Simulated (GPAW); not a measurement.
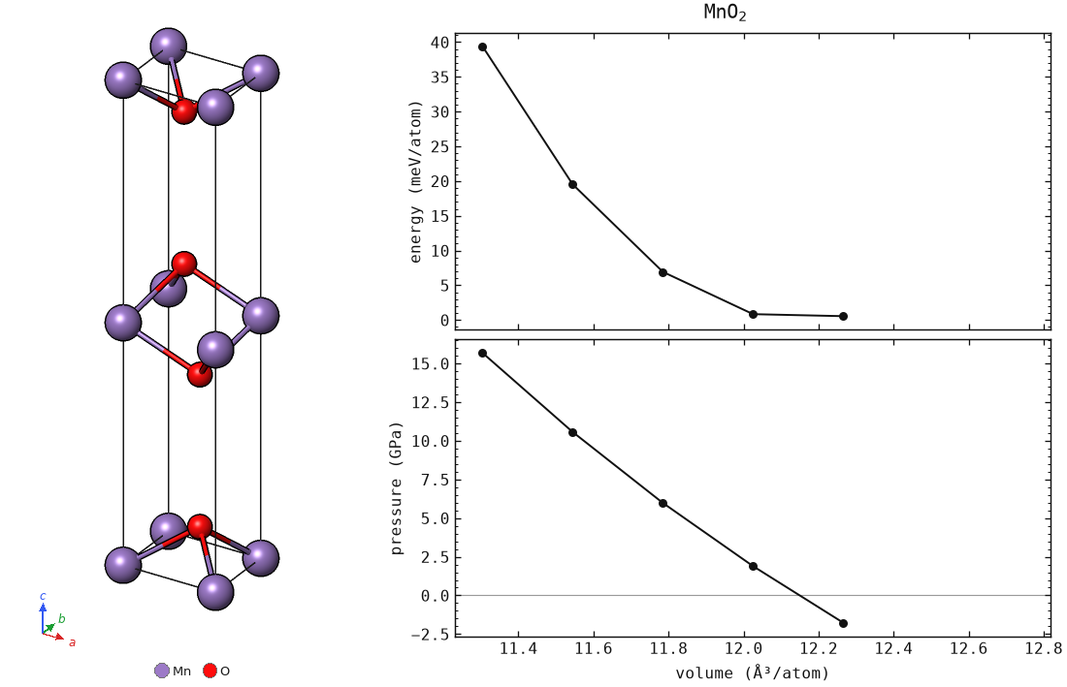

The plot gives the computed energy and pressure against volume for MnO₂, space group P6_3/mmc (No. 194). The conventional cell is drawn beside the plot.

The given structure:
```
CELL_PARAMETERS angstrom
2.85496 0.00000 0.00000
-1.42748 2.47246 0.00000
0.00000 0.00000 10.22174
ATOMIC_POSITIONS crystal
Mn 0.00000 0.00000 0.50000
Mn 0.00000 0.00000 0.00000
O 0.66667 0.33333 0.40686
O 0.66667 0.33333 0.09314
O 0.33333 0.66667 0.59314
O 0.33333 0.66667 0.90686
```

How it was computed, with GPAW 26.7.0: PAW DFT in plane waves, on a grid or in atomic orbitals, collinear spins; energies at scaled volumes of the given cell, shape and fractions fixed, counted from the fit's minimum, third-order Birch-Murnaghan fit. Level: r2SCAN, collinear spin.

- k mesh: 7×7×2
- occupations: Fermi–Dirac
- smearing width: 0.05 eV
- potentials: GPAW PAW data sets (gpaw data 1.2.1)
- wave cutoff: 800 eV
- program settings: basis pw

The points at volume 12.51 Å³/atom and 12.75 Å³/atom are left out of the plot. What values does the calculation give there?

```tsv
volume (Å³/atom)	energy (meV/atom)	pressure (GPa)
12.51	5.46	-5.04
12.75	15.03	-7.96
```

Keep in mind: the atomic fractions, and in a volume scan the shape, are frozen while scaling, which makes layered, chain and framework solids too stiff.

Cost: the r2SCAN equation of state behind this (6 atoms in its input) took 8.1 min (wall time) on 4 MPI ranks of Arm Neoverse V2. The host was shared with other jobs.
